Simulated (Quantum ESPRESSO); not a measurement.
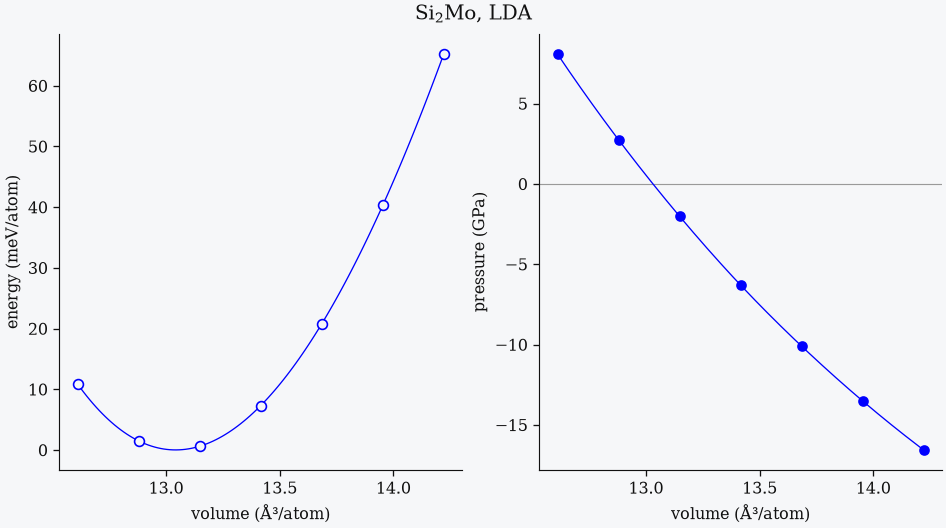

Computed with Quantum ESPRESSO 7.5: plane-wave DFT, no spin polarisation; energies at scaled volumes of the given cell, shape and fractions fixed, counted from the fit's minimum, third-order Birch-Murnaghan fit. Level: LDA.

- k mesh: 12×12×12
- occupations: Fermi–Dirac
- smearing width: 0.05 eV
- potentials: GBRV 1.5 LDA
- wave cutoff: 612.3 eV
- density cutoff: 4898 eV

Cell as given: a = 4.535 Å, b = 4.535 Å, c = 4.535 Å, α = 138.68°, β = 138.68°, γ = 59.86°; 3 atoms.

Caption: Energy and pressure against volume for Si₂Mo, space group I4/mmm (No. 139).

A third-order Birch–Murnaghan fit gives V0 = 13.04 Å³/atom, B0 = 229 GPa and B′ = 4.5. The energy is 10.81 meV/atom at volume 12.61 Å³/atom and 65.18 meV/atom at 14.22 Å³/atom; the lowest computed point is at volume 13.15 Å³/atom (0.61 meV/atom). The pressure falls from 8.07 GPa at volume 12.61 Å³/atom to −16.56 GPa at 14.22 Å³/atom, and changes sign near 13.03 Å³/atom.

Note: the atomic fractions, and in a volume scan the shape, are frozen while scaling, which makes layered, chain and framework solids too stiff.

Timing: the LDA equation of state behind this (3 atoms in its input) took 7.1 min (wall time) on 2 MPI ranks of Arm Neoverse V1. The command was `OMP_NUM_THREADS=1 mpirun -n 2 pw.x -nk 2 -in pw.in > pw.out`. The host was shared with other jobs.
